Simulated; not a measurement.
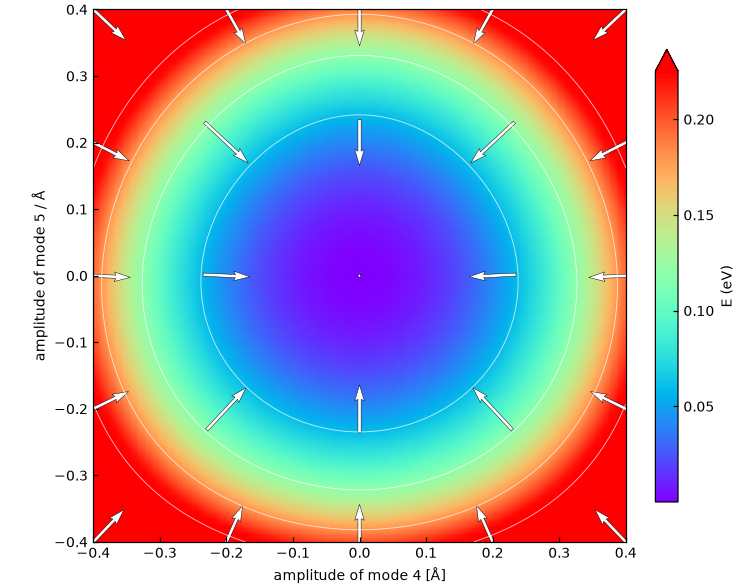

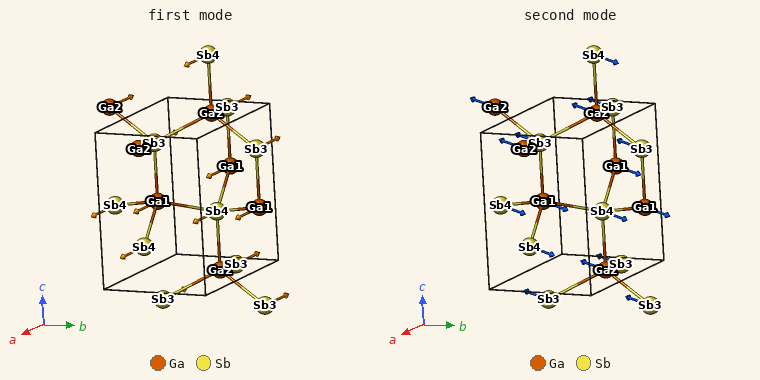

Energy landscape of GaSb (P6_3mc, No. 186; 4 atoms in the cell). The energy is mapped over two normal modes frozen in (zone-centre modes of the 4-atom cell of this scan). The first coordinate is: amplitude of mode 4 (37 cm⁻¹), largest displacement; the second: amplitude of mode 5 (37 cm⁻¹), largest displacement. Nothing is relaxed (the cell and all other modes fixed). The grid has 5 × 5 points; 15 points were computed and 10 follow by symmetry. Points are written as (first, second). All energies are given in eV per cell relative to the lowest grid point. 17 points of the grid have a gap on the k-mesh. Theory: DFT PBEsol, scalar-relativistic, plane waves, PAW. Settings: cutoff 420 eV, k-mesh 12×12×6 in the order of the run's cell vectors, gaussian smearing 0.15 eV, no spin polarisation.

In the figure: a smooth colour map with a few white contour lines, arrows along the force (downhill), their lengths compressed, one colour for all values above the top of the scale. Between grid points the surface is interpolated. The second picture is the structure at the lowest point

Question: Summarise what can be read from the map.

Answer: The lowest grid point is at (0.0 Å, 0.0 Å). No other kind of well shows on this grid. The highest grid point, (−0.4 Å, 0.4 Å), lies 0.434 eV above the lowest.

Time for the 15 points that were run: 21 min on 2 threads of Arm Neoverse N1, with other jobs on the host.

PAW datasets: the set soft_1.
